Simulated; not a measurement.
```
Al Ga N
1.0
     3.18799    0.00000    0.00000
     0.00000    3.18799    0.00000
     0.00000    0.00000    4.49020
Al Ga N
1 1 2
Direct
  0.50000 0.50000 0.50000
  0.00000 0.00000 0.00000
  0.50000 0.00000 0.73826
  0.00000 0.50000 0.26174
```

Space group P-4m2; a structure from a database of computed crystals, not necessarily the ambient phase; changed on purpose from its base cell (strain +0.015 along x and y, +0.015 along z, atoms carried along); computed pressure about −12 GPa in this cell.

Theory: DFT LDA, scalar-relativistic, plane waves, PAW.

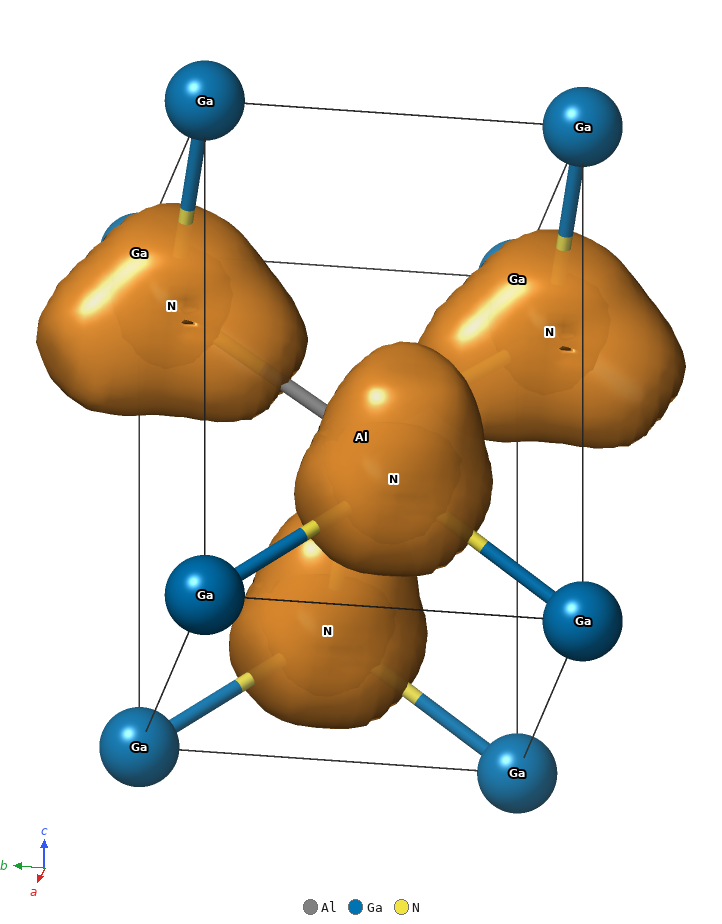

AlGaN2. Isosurface of the ELF at 0.75 (orange), seen at an oblique angle. Only the valence region is drawn (cores and ρ < 0.01 e/Å³ removed). Sticks mark near contacts.

Core electrons are frozen (PAW), and the valence fields are smoothed inside the atomic spheres.

Where are the electrons localised?

Answer. At this value the surface marks out two regions on N in which the atom's valence shell and bonds are merged, counted in one cell of 4 atoms. Any copies at cell faces, edges or corners count once.

Values along some short contacts:
Al–N (1.92 Å): the ELF peaks at about 0.90 between the atoms; a polar covalent bond. Ga–N (1.98 Å): the ELF peaks at about 0.85 in the valence shell of N, 0.7 Å from its nucleus, and is about 0.45 at the midpoint.

Metal or insulator at this level of theory?

Answer. It is gapped, with a Kohn–Sham gap of 2.5 eV on the k-point mesh (the band edges may lie off the mesh, which would make the gap smaller).

Cost: the LDA single point behind this (4 atoms in its input) took 10 s of wall time on one thread of AMD EPYC (Zen 3), with a peak memory of 0.37 GiB. Launch command: `dft run input.yaml --threads 1 --pin off --max-ram 2560MiB --backend cpu --events-out ev --progress --plain --runs-dir out`. The host was shared, so the time is rough. The program was a development build.
